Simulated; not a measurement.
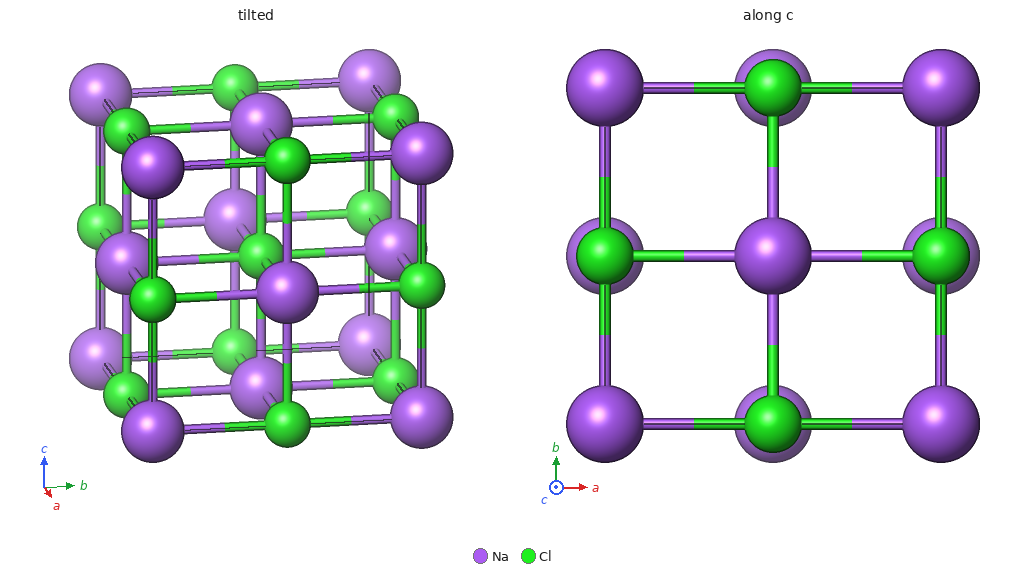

We look at a ball-and-stick model of the crystal slightly off an axis and along the c axis. The lines enclose the conventional unit cell; boundary atoms appear with their images.

NaCl, space group Fm-3m (No. 225), a = 5.61 Å, b = 5.61 Å, c = 5.61 Å, α = 90.00°, β = 90.00°, γ = 90.00°.

Electronic-structure method: unnamed code, DFT, dielectric-dependent PBE0 (fraction 1/eps_inf of PBE), plane waves, PAW. Parameters: a 420 eV plane-wave basis, k-points about 0.32 Å⁻¹ apart, no spin polarisation.

Predict the gap.

Answer. An insulator at this level, with a gap of 8.54 eV, direct.

What is the pressure at this volume?

Answer. The computed pressure is 0.2 GPa (compressed: it would expand).

The starting point was a structure as deposited in the Crystallography Open Database. Earlier steps of the study may have refined or changed the cell and positions. It went into a calculation with the program.

Time and hardware: the run behind this (2 atoms in its input) took 37 s (wall time) on 2 threads (processor not recorded). The command was `dft run input.yaml --threads 2 --pin off --max-ram 2211MiB --backend cpu --events-out ev --progress --plain --runs-dir out`. The program was a development build.
